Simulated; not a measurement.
**Zr3O: density, localisation and related maps**

```
Zr O
1.0
     5.61720    0.00000    0.00000
    -2.80860    4.86464    0.00000
     0.00000    0.00000    5.18500
Zr O
6 2
Cartesian
  1.8722 0.0000 0.0000
  0.9361 1.6214 2.5925
  -0.9361 1.6214 0.0000
  3.7450 0.0000 2.5925
  1.8725 3.2433 0.0000
  -1.8725 3.2433 2.5925
  0.0000 3.2431 1.2962
  2.8086 1.6215 3.8887
```

Space group P6₃22; not relaxed (largest force 0.5 eV/Å).

These are results of DFT PBE, scalar-relativistic, plane waves, PAW, not measurements.

In a PAW calculation such maps are meaningful between the atoms, not at the nuclei.

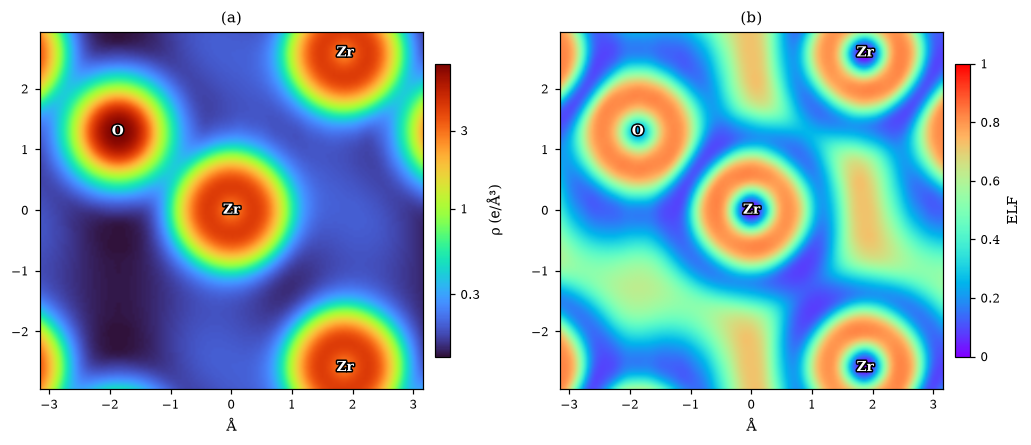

Figure 1. (a) valence electron density; (b) ELF on the (010) plane of the conventional cell.

Question: What do the fields say about this system?

Answer: The plane passes through Zr and O nuclei. Zr–O (2.28 Å): ρ is about 0.41 e/Å³ halfway; the ELF peaks at about 0.80 in the valence shell of O, 0.6 Å from its nucleus, and drops to about 0.10 between the two atoms: no shared electron pair shows on this line. Zr–Zr (3.20 Å): the density is about 0.15 e/Å³ at the midpoint; the ELF is about 0.10 at the midpoint; no shared electron pair shows on this line. Between the atoms the lowest density in this plane is 0.13 e/Å³. The ELF has a maximum of about 0.75 in the space between the atoms, 1.9 Å from four O and Zr atoms, on no atom or two-centre bond. The features right at Zr lie inside the PAW spheres, where the map follows smoothed inner orbitals and isn't to be read closely.

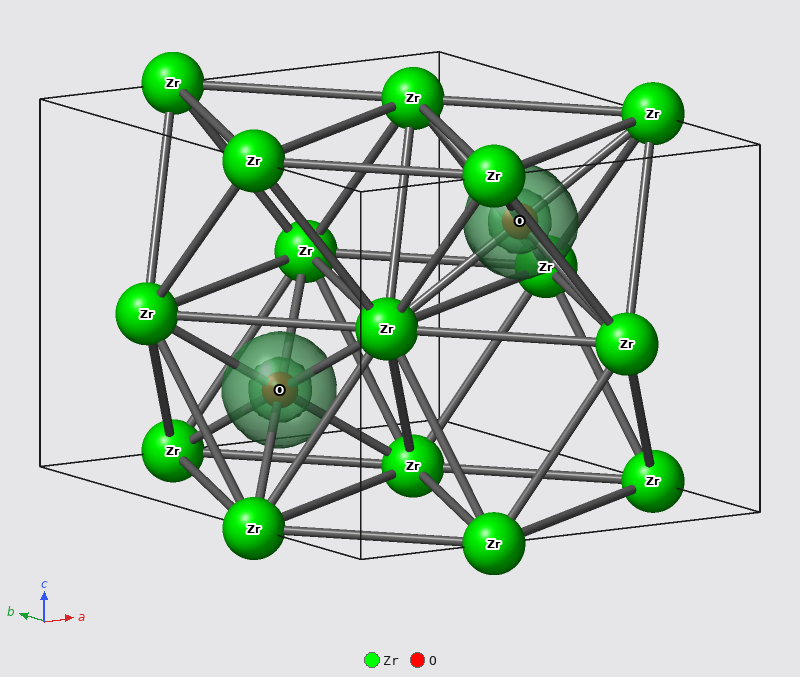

Figure 2. Isosurface of the ELF at 0.75 (green), seen at an oblique angle. Only the valence region is drawn (cores and ρ < 0.01 e/Å³ removed). Sticks mark near contacts.

Question: Describe the localisation domains.

Answer: The ELF exceeds this value in two regions wrapped around O (the valence shell of each), counted in one cell of 8 atoms. Any copies at cell faces, edges or corners count once.

Question: Does the calculation make it a metal, or give it a gap?

Answer: It has no gap at the Fermi level in this calculation.

Cost: a run of the PBE single point behind this (8 atoms in its input) took 15 s (wall time) on 2 threads of Intel Xeon at 2.7 GHz, with a peak memory of 0.52 GiB. Launch command: `dft run input.yaml --threads 2 --pin off --max-ram 5120MiB --backend cpu --events-out ev --progress --plain --runs-dir out`. The host was shared with other jobs. The program was a development build.
